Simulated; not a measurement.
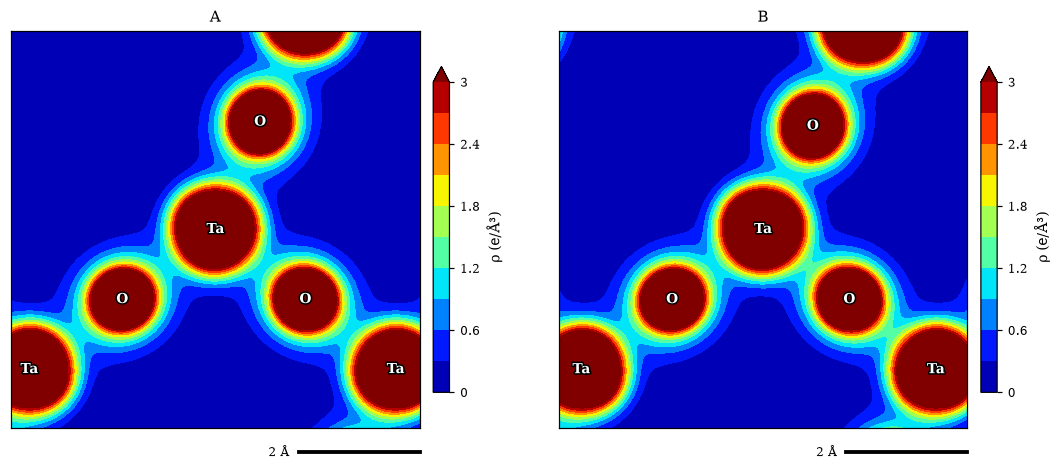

Ta2O5. The valence electron density of two cells that differ in size and shape, on the (11̄0) plane of each (indices in the axes of the calculation cell), at one length scale and on one colour scale; one has 17.7 and the other 18.8 Å³ an atom.

The calculation used an electronic-structure code, DFT r2SCAN, scalar-relativistic, plane waves, PAW.

The density is the valence pseudo-density of a PAW calculation; it isn't the true density close to the nuclei.

Which panel shows the smaller cell, and what does the compression change?

Panel B is the smaller cell, by 6 % in volume. From the larger cell to the smaller, the shortest Ta–O contact goes from 1.88 to 1.84 Å, and the density at its midpoint from 1.1 to 1.3 e/Å³; the pressure goes from 0.0 to 10 GPa; the Kohn–Sham gap goes from 2.2 eV to 2.4 eV.

Wall times with 7 atoms in the input: r2SCAN fixed-volume relaxation, 27 s; r2SCAN single point, 41 s. They ran on 2 threads of AMD EPYC 9R45 (Zen 5). Each time covers all that its run computed. The hosts were shared, and the program was a development build.
